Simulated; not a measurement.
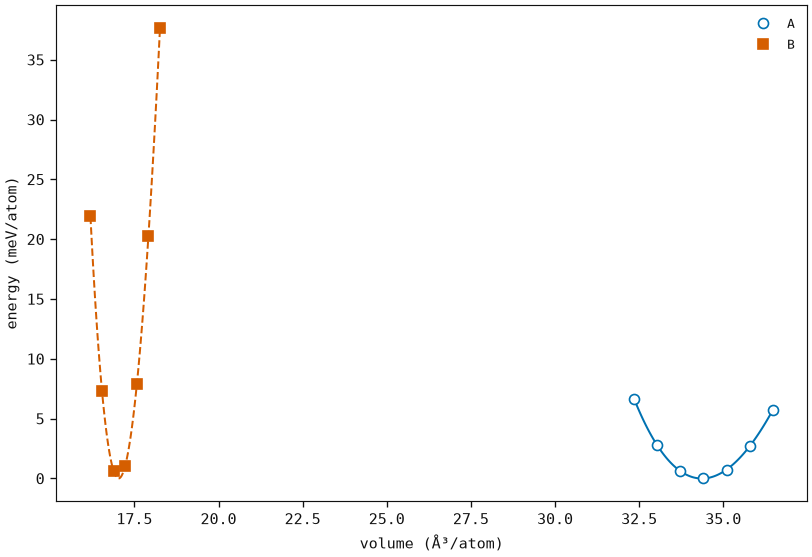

The figure compares two calculations of the energy against volume, each curve from its own zero. The first is for RbAu, space group Pm-3m (No. 221).

The cell holds 2 atoms.

Calculation: plane-wave DFT, no spin polarisation; energies at scaled volumes of the given cell, shape and fractions fixed, counted from the fit's minimum, third-order Birch-Murnaghan fit. Level: r2SCAN.

| setting | value |
| --- | --- |
| k mesh | 7×7×7 |
| occupations | Fermi–Dirac |
| smearing width | 0.05 eV |
| potentials | built-in PAW |
| wave cutoff | 500 eV |
| density cutoff | 2000 eV |

In the second, Rb is replaced by Ti on all its sites, which gives TiAu in the same structure. The second calculation uses k mesh 8×8×8.

Which of A and B is the second calculation, and what did the change do?

Answer. B. The equilibrium volume falls from 34.37 to 17.03 Å³/atom (−50 %) and the bulk modulus rises from 16.0 to 155.1 GPa (+869 %).

For both, limits of the calculation: spin-orbit coupling left out, heavy elements.

V0 and the bulk modulus come from third-order Birch–Murnaghan fits.

Cost: of two timed runs behind this (r2SCAN equation of state; inputs of 2 atoms), the shorter took 7.2 s of wall time and the longer 16 s, on 2 threads of AMD EPYC 9R45 (Zen 5) or Intel Xeon Platinum 8259CL (Skylake/Cascade Lake). The hosts were shared, and the program was a development build.
